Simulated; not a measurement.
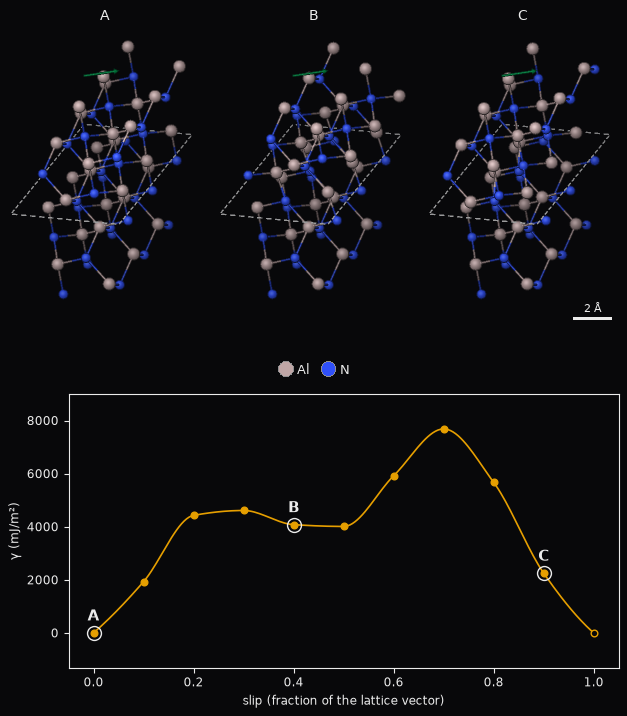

Energy scan for solid AlN (P6_3mc), in which the crystal above a cut along the (1 0 1) plane of the conventional cell (between a plane of N below and one of Al above, 1.08 Å apart) is slid rigidly by fractions of an in-plane lattice vector 7.39 Å long (a generalised stacking fault). One cut stands in each cell, which starts 9.5 Å high; nothing is relaxed, and the dashed outline marks the cut, the arrow on top the direction of slip. The lettered frames are marked on the plot. Hollow markers are points alike by symmetry, not computed again. A ball-and-stick model of the layers on both sides of the cut, seen obliquely from above.

All numbers below come from DFT PBE, scalar-relativistic, plane waves, PAW. Set-up: plane-wave cutoff 420 eV; k-point mesh 4 × 8 × 3; occupations gaussian; smearing width 0.05 eV; no spin polarisation. Energies (free energies at the smearing named) are counted from the relaxed crystal.

> What does the scan show?

The curve starts and ends at zero, since a full lattice vector restores the crystal. Its highest computed point is 7683 mJ/m² at slip 0.70. The local minimum at 0.50 (4011 mJ/m²) is a metastable fault on this line; the lower of the two humps that part it from the perfect crystal is 4612 mJ/m² high. The path isn't symmetric about half-way. Relaxation across the fault would lower the values.

The computed points:

```csv
slip (fraction of the lattice vector),γ (mJ/m²)
0.00,0
0.10,1932
0.20,4428
0.30,4612
0.40,4079
0.50,4011
0.60,5919
0.70,7683
0.80,5670
0.90,2251
1.00,0
```

Points that are alike by symmetry were computed once.

Run times: 10 of the runs behind this (PBE single point; inputs of 16 atoms) took 6.5 to 8 s of wall time each (median 7.4 s), on 2 threads of Intel Xeon Platinum 8581C (Emerald Rapids). Launch command: `dft run input.yaml --threads 2 --pin off --max-ram 5120MiB --backend cpu --events-out ev --progress --plain --runs-dir out`. The hosts were shared, and the program was a development build.
